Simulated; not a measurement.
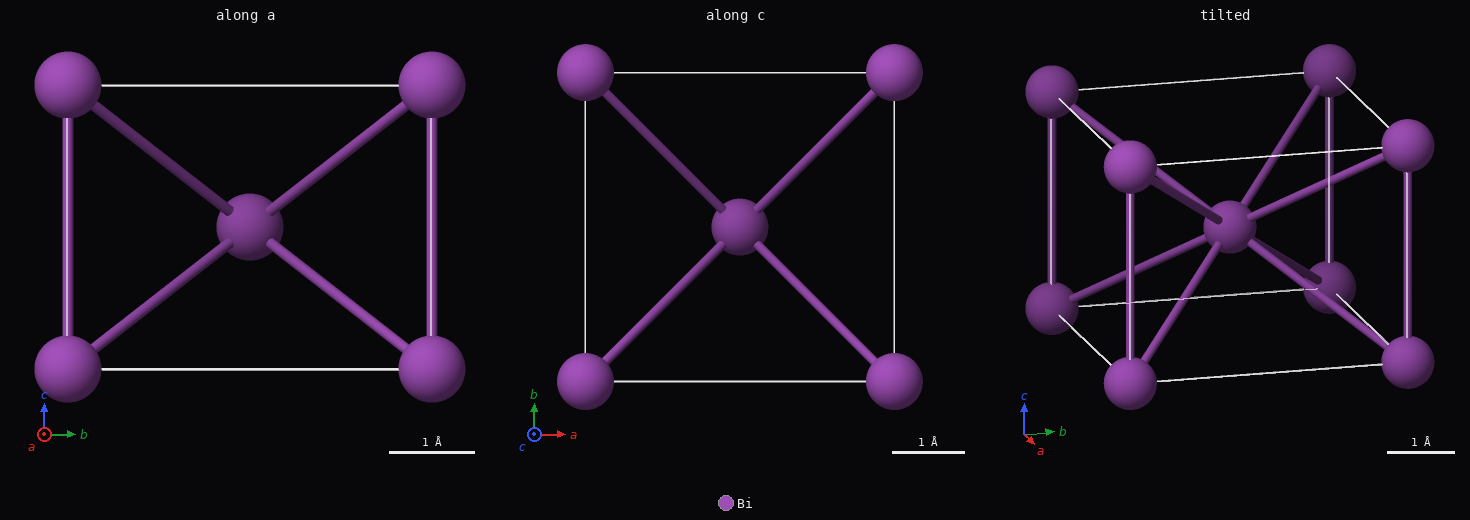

An orthographic ball-and-stick view of the structure, along the a axis, along the c axis and slightly off an axis. The parallelepiped is the conventional unit cell. Cell: a = 4.305 Å, b = 4.305 Å, c = 3.358 Å, α = 90.00°, β = 90.00°, γ = 90.00°.

The element is bismuth. The atoms follow space group I4/mmm (No. 139); the Bravais lattice is body-centred tetragonal. The cell holds two atoms. Each Bi has ten Bi at about 3.4 to 3.5 Å. The bonds build a three-dimensional framework.

It derives from a structure listed in the Materials Project. The cell was then strained or its atoms displaced on purpose. The program was used for an electronic-structure calculation on it.

Cost: the PBEsol single point behind this took 9.9 s of wall time on one thread (processor not recorded). The program was a development build.
